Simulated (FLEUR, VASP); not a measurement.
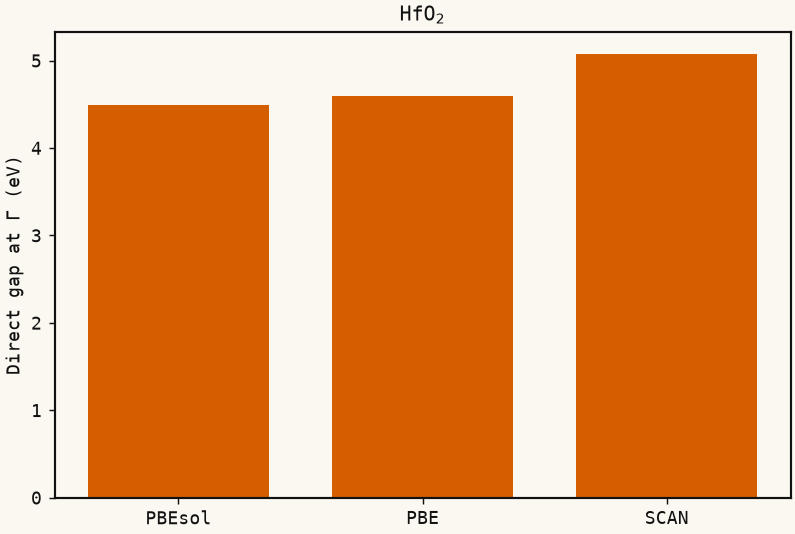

Direct gap at Γ, by several methods on one cell of fluorite-type HfO2, space group Fm-3m, 3 atoms in the primitive cell, volume scaled by a factor 0.94; cubic a = 5.011 Å. All runs are without spin-orbit coupling and carry no moments. The cell is at 10 GPa in PBE. The smallest gap is indirect or lies off these points.

```
method  program  Γ (eV)
PBEsol     VASP    4.49
   PBE     VASP    4.59
  SCAN    FLEUR    5.07
```

Q: One method is left out: r2SCAN. Predict its row. It was run as: r2SCAN, all-electron, 9×9×9 k mesh, Fermi-Dirac smearing of 0.05 eV (FLEUR MaX-R8.1 (later development tree)).

A: A meta-GGA of this kind opens the gap over the LDA and GGA values shown, the highest of which is 4.59 eV (PBE) at Γ. r2SCAN gives 5.14 eV at Γ, which is +0.55 eV from PBE at Γ.

Q: How do the methods rank at Γ?

A: From low to high: PBEsol 4.49, PBE 4.59, SCAN 5.07, r2SCAN 5.14 eV.

Settings. PBEsol: VASP PAW PBE potentials, release 64 (Hf_pv, O), 9×9×9 k mesh, 520 eV cutoff, Fermi-Dirac smearing of 0.05 eV (VASP). PBE: VASP PAW PBE potentials, release 64 (Hf_pv, O), 9×9×9 k mesh, 520 eV cutoff, Fermi-Dirac smearing of 0.05 eV (VASP 6.6.1). SCAN: all-electron, 9×9×9 k mesh, Fermi-Dirac smearing of 0.05 eV (FLEUR MaX-R8.1 (later development tree)).

These are four of the 6 methods that were run on this cell. The runs come from different programs, which adds differences of its own. Spin-orbit coupling is left out, which matters for Hf. LDA, GGA and most meta-GGA functionals understate gaps. The usual form of HfO2 is monoclinic (baddeleyite). SCAN and r2SCAN: the meta-GGA is that of a development version, with a GGA for the radial functions and cores and without core tails. PBEsol: the PAW data sets were made with another functional. Over all k points computed the smallest gap is 3.88 eV in PBEsol, 4.01 eV in PBE, 4.40 eV in SCAN and 4.49 eV in r2SCAN, and a mesh with an odd division can miss a smaller one.

Wall times: r2SCAN equation of state in FLEUR, 60 s on one thread; SCAN equation of state in FLEUR, 75 s on one thread. They ran on various AMD EPYC, Arm Neoverse and Intel Xeon processors. Each time covers all that its run computed. The hosts were shared with other jobs, which can slow a run.
